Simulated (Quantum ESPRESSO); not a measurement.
System: Te (space group P3_121).

Calculation (Quantum ESPRESSO 7.5): plane-wave DFT, no spin polarisation; energies at scaled volumes of the given cell, shape and fractions fixed, counted from the fit's minimum, third-order Birch-Murnaghan fit. All runs: no spin polarisation.

- k mesh: 7×7×5
- occupations: Fermi–Dirac
- smearing width: 0.05 eV

Settings that differ: PBEsol: density cutoff 4900 eV, wave cutoff 612 eV, potentials GBRV-1.5-PBEsol; LDA: density cutoff 4350 eV, wave cutoff 1090 eV, potentials PseudoDojo-0.4.1-SR-LDA-standard.

What does the calculation give for the pressure against volume, with one curve for each functional? The cases: PBEsol; LDA.

The fitted equilibrium volumes, smallest first, are LDA 32.713, PBEsol 33.278 Å³/atom. The fitted bulk moduli, smallest first, are PBEsol 52.3, LDA 54.7 GPa. For PBEsol, the pressure falls from 2.46 GPa at volume 31.89 Å³/atom to −3.38 GPa at 35.96 Å³/atom, and changes sign near 33.28 Å³/atom. For LDA, the pressure falls from 1.46 GPa at volume 31.89 Å³/atom to −4.17 GPa at 35.96 Å³/atom, and changes sign near 32.71 Å³/atom.

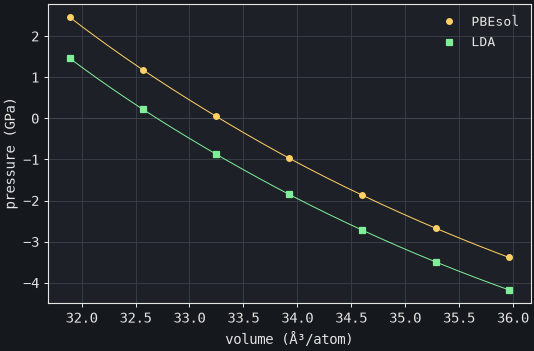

Note: the atomic fractions, and in a volume scan the shape, are frozen while scaling, which makes layered, chain and framework solids too stiff.

Wall time of the runs with 3 atoms in the input: PBEsol single point (7 runs), 19 to 29 s each on 2 MPI ranks; LDA single point (7 runs), 48 to 59 s each on one thread; PBEsol equation of state, 2.8 min on 2 MPI ranks; LDA equation of state, 6.3 min on one thread. They ran on AMD EPYC 7R43 (Zen 3) or AMD EPYC 9R45 (Zen 5). The times give a sense of scale, and aren't a controlled comparison. The hosts were shared, so the times are rough.
